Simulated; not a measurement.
## Ni3Si: band-structure calculation (part 1 of 2)

Ni3Si (Pm-3m, 4 atoms in the cell), computed with DFT r2SCAN, scalar-relativistic, plane waves, PAW, spin-polarised.

The structure derives from an entry of the Crystallography Open Database. Figures and captions count atoms from 1; the log counts them from 0 in places.

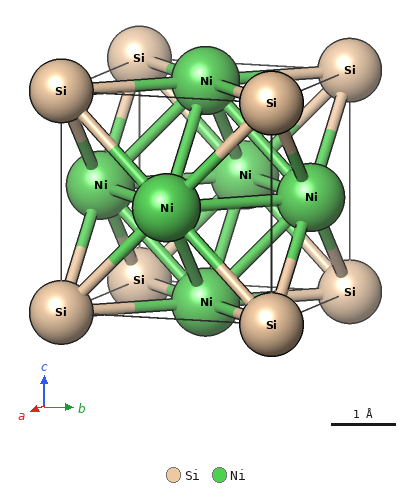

The input geometry (ball-and-stick view of the cell of the calculation, seen slightly off an axis). Near neighbours in the crystal (not all of them lie inside the picture): Si has 12 Ni at 2.48 Å; Ni has 8 Ni at 2.48 Å and 4 Si at 2.48 Å.

Summary

```json
{"quantity": "outcome", "value": "converged"}
{"quantity": "space group (tolerance 0.01 Å)", "value": "Pm-3m (221)"}
{"quantity": "electrons treated", "value": "58"}
{"quantity": "free energy", "value": "−18176.6509 eV"}
{"quantity": "Fermi energy", "value": "17.335 eV"}
{"quantity": "gap on the k-point mesh", "value": "none (metallic)"}
{"quantity": "net moment of the cell", "value": "0.12 μB"}
{"quantity": "integrated absolute moment", "value": "0.20 μB"}
{"quantity": "pressure", "value": "−7.91 GPa"}
{"quantity": "largest force (length of the vector)", "value": "under 0.001 eV/Å"}
{"quantity": "hardware", "value": "1 thread of INTEL XEON PLATINUM @ 2.30GHz (Emerald Rapids), 24 GiB of memory available, shared host"}
{"quantity": "wall time", "value": "97 s"}
{"quantity": "peak memory", "value": "0.74 GiB"}
```

Remarks

The electronic state found may not be the lowest one. Warnings of the run: the state was not tested for a lower one. The cell is under a tension of 7.9 GPa at this level, so it is not at its equilibrium volume.

Input file
```yaml
crystal:
  lattice:
    - [3.5062675415, 0.0, 0.0]
    - [0.0, 3.5062675415, 0.0]
    - [0.0, 0.0, 3.5062675415]
  atoms:
    - { symbol: Si, position: [0.0, 0.0, 0.0] }
    - { symbol: Ni, position: [0.0, 0.5, 0.5], spin: 2.0 }
    - { symbol: Ni, position: [0.5, 0.0, 0.5], spin: 2.0 }
    - { symbol: Ni, position: [0.5, 0.5, 0.0], spin: 2.0 }
basis:
  ecutwfc: 500
kpoints:
  mp_grid: { grid: [12, 12, 12] }
  band_path:
    path:
      - [[0.0, 0.0, 0.0], [0.0, 0.5, 0.0], [0.5, 0.5, 0.0], [0.0, 0.0, 0.0], [0.5, 0.5, 0.5], [0.0, 0.5, 0.0]]
      - [[0.5, 0.5, 0.5], [0.5, 0.5, 0.0]]
    npoints: 14
hamiltonian:
  xc: r2scan
scf:
  occupations: { method: gaussian, width: 0.1 }
  n_extra_bands: 10
output:
  forces: true
  stress: true
  eigenvalues: true
  populations: true
  dos: { projected: true, de: 0.02, nscf_kmesh: { grid: [18, 18, 18] } }
  bader: true
  write_density: true
  write_potential: true
  elf: true
  volumetric_format: npy
magnetization:
  spin_polarized: true
```

Launch command:
```bash
dft run input.yaml --threads 1 --pin off --max-ram 2560MiB --backend cpu --events-out ev --progress --plain --runs-dir out
```

Log
```
scf.n_extra_bands = 10 over 29 filled bands (N_el = 58.0): the run solves 39 bands
Engine: dft, x86_64-unknown-linux-gnu
Pseudopotentials: kind: paw
Pseudopotential: Si, paw, valence charge 4, recommended cutoff 500 eV (meta_gga), Si.paw
Pseudopotential: Ni, paw, valence charge 18, recommended cutoff 500 eV (meta_gga), Ni.paw
Functional definition: r2SCAN
  parameter k0 = 0.174
  parameter k1 = 0.065
  parameter a1 = 4.9479
  exchange = r2scan_x(k0 = k0, k1 = k1, a1 = a1)
  correlation = r2scan_c
Crystal: 4 atoms, lattice volume = 43.106 Å³
Basis set: ecut = 500 eV, 1045 PW (Γ), exchange–correlation on 108×108×108 points (64 copies of the dense FFT grid, shifted against one another)
Bands: 39, of which v1, the nominal top of the filled ones, is band 29 counted from 1 (28 counted from 0)
Symmetry: 48 space group operations
Space group: Pm-3m (ITA 221), of the structure as read, at distance tolerance 3.5e-5 Å
Magnetic group: BNS 221.92 (UNI 1594), of the structure as read, at distance tolerance 3.5e-5 Å
k-points: 84 of 1728
Non-local potential: Si, projectors of the file, l = 0: 2, l = 1: 2, l = 2: 2
Non-local potential: Ni, projectors of the file, l = 0: 3, l = 1: 2, l = 2: 3, l = 3: 1
PAW form: soft (Blöchl's): semilocal exchange-correlation on the pseudo side does not see the compensation charge
PAW frozen core: Si, regenerated for the run's functional (the file was generated under x = pbe(κ = 0.804, μ = 0.2195149727645171), c = pbe(β = 0.06672455060314922))
PAW frozen core: Ni, regenerated for the run's functional (the file was generated under x = pbe(κ = 0.804, μ = 0.2195149727645171), c = pbe(β = 0.06672455060314922))
PAW one-centre angular grid: Si, 302 points (default); XC on 160 Gauss nodes
PAW one-centre angular grid: Ni, 590 points (default); XC on 160 Gauss nodes
Initial density: superposition of atomic densities (chi_scale 0.1, normalization cell)
Starting moments: Σ|m| = 6 μB on 3 of 4 sites
Initial wavefunctions: pseudopotential atomic-orbital guess
Functional: x = r2scan, c = r2scan; τ floored in thin density (d = 2e-4 eV/Å³)
iter 1 solved again at ethr=2.79e-3 eV; its pass at ethr=3.10e-3 eV (dr2=1.62e0 eV) is discarded
```
